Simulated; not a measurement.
System: W, space group Fm-3m (No. 225).

Structure:
```
W
1.0
     0.00000    2.00858    2.00858
     2.00858    0.00000    2.00858
     2.00858    2.00858    0.00000
W
1
Direct
  0.00000 0.00000 0.00000
```

Input of one of the runs behind the figure:
```
crystal:
  lattice:
    - [0.0, 2.0284645123, 2.0284645123]
    - [2.0284645123, 0.0, 2.0284645123]
    - [2.0284645123, 2.0284645123, 0.0]
  atoms:
    - { symbol: W, position: [0.0, 0.0, 0.0] }
basis:
  ecutwfc: 500
kpoints:
  mp_grid: { grid: [18, 18, 18] }
hamiltonian:
  xc: r2scan
scf:
  occupations: { method: gaussian, width: 0.1 }
output:
  forces: true
  stress: true
  eigenvalues: true
```

Launched with:
```bash
dft run input.yaml --threads 1 --pin off --max-ram 2560MiB --backend cpu --events-out ev --progress --plain --runs-dir out
```

Calculation: third-order Birch-Murnaghan fit to density functional energies at scaled volumes of the given relaxed cell, shape and atoms relaxed at each volume (as far as symmetry leaves them free); energies count from the fitted minimum; plane waves with PAW datasets, Γ-centred k mesh. Level: r2SCAN, no spin polarisation.

```csv
setting,value
wave cutoff,500 eV
k mesh,18×18×18
occupations,Gaussian
smearing width,0.1 eV
```

Describe the result: the energy above the minimum and pressure against volume. The volume takes the values 15.234, 15.721, 16.207, 16.693, 17.179 Å³/atom.

A third-order Birch–Murnaghan fit gives V0 = 16.21 Å³/atom, B0 = 304 GPa and B′ = 3.6. The energy above the minimum is 61.0 meV/atom at volume 15.234 Å³/atom and 50.5 meV/atom at 17.179 Å³/atom; the lowest computed point is at volume 16.207 Å³/atom (−0.1 meV/atom). The pressure falls from 20.94 GPa at volume 15.234 Å³/atom to −15.69 GPa at 17.179 Å³/atom, and changes sign near 16.21 Å³/atom. The solid is metallic at every point.

```
volume (Å³/atom)  energy above the minimum (meV/atom)  pressure (GPa)
          15.234                                 61.0           20.94
          15.721                                 14.6            9.80
          16.207                                 -0.1            0.00
          16.693                                 13.2           -8.48
          17.179                                 50.5          -15.69
```

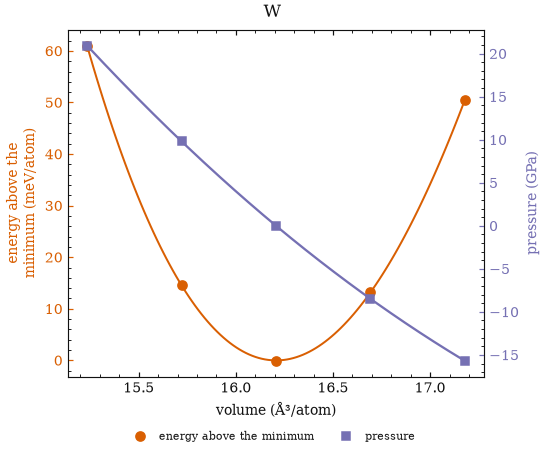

Wall time of the runs, where recorded: r2SCAN single point (4 runs), 3.3 to 3.4 s each; r2SCAN cell relaxation, 15 s. They ran on one thread of AMD EPYC 7R43 (Zen 3). Each time covers all that its run computed. The hosts were shared, so the times are rough. The program was a development build.
